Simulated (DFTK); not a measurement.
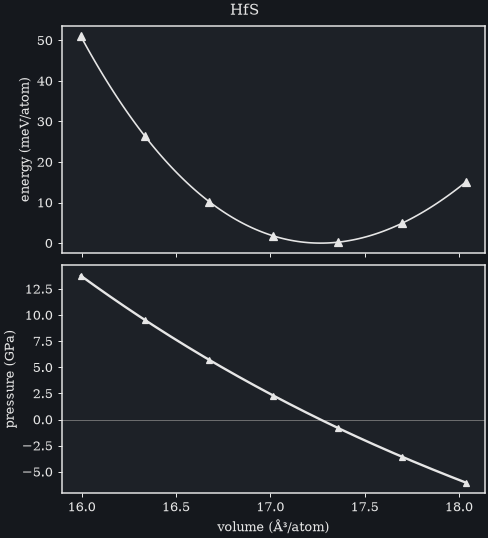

Method: plane-wave DFT, no spin polarisation; energies at scaled volumes of the given cell, shape and fractions fixed, counted from the fit's minimum, third-order Birch-Murnaghan fit (DFTK 0.8.2). Level: PBE.

- k mesh: 9×9×8
- occupations: Fermi–Dirac
- smearing width: 0.05 eV
- potentials: dojo.nc.sr.pbe.v0_4_1.standard
- wave cutoff: 952.4 eV

Cell as given: a = 3.385 Å, b = 3.385 Å, c = 3.429 Å, α = 90.00°, β = 90.00°, γ = 120.00°; 2 atoms.

**Figure.** Energy and pressure against volume for HfS, space group P-6m2 (No. 187).

A third-order Birch–Murnaghan fit gives V0 = 17.27 Å³/atom, B0 = 152 GPa and B′ = 4.4. The energy is 51.03 meV/atom at volume 16.00 Å³/atom and 15.08 meV/atom at 18.04 Å³/atom; the lowest computed point is at volume 17.36 Å³/atom (0.22 meV/atom), and no other minimum shows. The pressure falls from 13.76 GPa at volume 16.00 Å³/atom to −6.04 GPa at 18.04 Å³/atom, and changes sign near 17.27 Å³/atom.

Keep in mind: shape and atomic fractions are frozen while scaling, which makes layered, chain and framework solids too stiff.

Run time: the PBE equation of state behind this (2 atoms in its input) took 26 min of wall time on one thread of Intel Xeon 6975P-C (Granite Rapids). The command was `julia --threads=1 run.jl`. The host was shared with other jobs.
